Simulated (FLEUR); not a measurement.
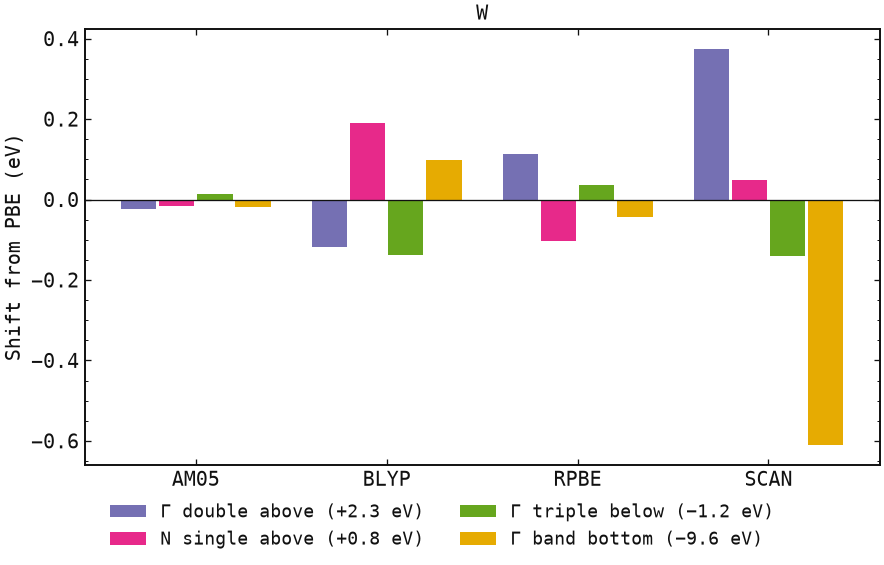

Levels near the Fermi level of bcc W, space group Im-3m, 1 atom in the primitive cell (cubic a = 3.165 Å), a metal, by five methods on one cell, as shifts from PBE. Each level is counted from the Fermi level of its run and named by k point, degeneracy (spin aside) and side; the legend gives its PBE energy; the band bottom is the lowest valence level above the core-like shells.

**Which method departs most from PBE, and how?**

SCAN: it moves Γ double above by +0.37 eV, N single above by +0.05 eV, Γ triple below by −0.14 eV and Γ band bottom by −0.61 eV. At these levels the other methods stay within 0.19 eV of PBE.

**How does the occupied bandwidth compare?**

The Fermi level lies 9.57 eV (AM05), 9.46 eV (BLYP), 9.55 eV (PBE), 9.60 eV (RPBE) and 10.16 eV (SCAN) above the band bottom.

```
method  Γ double above (eV)  N single above (eV)  Γ triple below (eV)  Γ band bottom (eV)
  AM05                 2.31                 0.77                −1.14               −9.57
  BLYP                 2.22                 0.97                −1.29               −9.46
   PBE                 2.34                 0.78                −1.16               −9.55
  RPBE                 2.45                 0.68                −1.12               −9.60
  SCAN                 2.71                 0.83                −1.30              −10.16
```

Settings. AM05: all-electron, 12×12×12 k mesh, Fermi-Dirac smearing of 0.05 eV (FLEUR MaX-R8.1 (later development tree)). BLYP: all-electron, 12×12×12 k mesh, Fermi-Dirac smearing of 0.05 eV (FLEUR MaX-R8.1 (later development tree)). PBE: all-electron, 12×12×12 k mesh, Fermi-Dirac smearing of 0.05 eV (FLEUR MaX-R8.1 (later development tree)). RPBE: all-electron, 12×12×12 k mesh, Fermi-Dirac smearing of 0.05 eV (FLEUR MaX-R8.1 (later development tree)). SCAN: all-electron, 12×12×12 k mesh, Fermi-Dirac smearing of 0.05 eV (FLEUR). No run carries moments or holds spin-orbit coupling.

Spin-orbit coupling is left out, which matters for W. SCAN: the meta-GGA is that of a development version, with a GGA for the radial functions and cores and without core tails. The Fermi levels are those of this mesh and smearing.

Wall time of the runs: AM05 band structure, 11 s; RPBE band structure, 11 s; BLYP band structure, 13 s; SCAN band structure, 26 s; PBE single point, 29 s. They ran on one thread of Arm Neoverse V1 or Arm Neoverse V2. Launch command of the longest: `inpgen -f crystal.txt -profile fastHighL; fleur_MPI`. This isn't a like-for-like benchmark. The hosts were shared, so the times are rough.
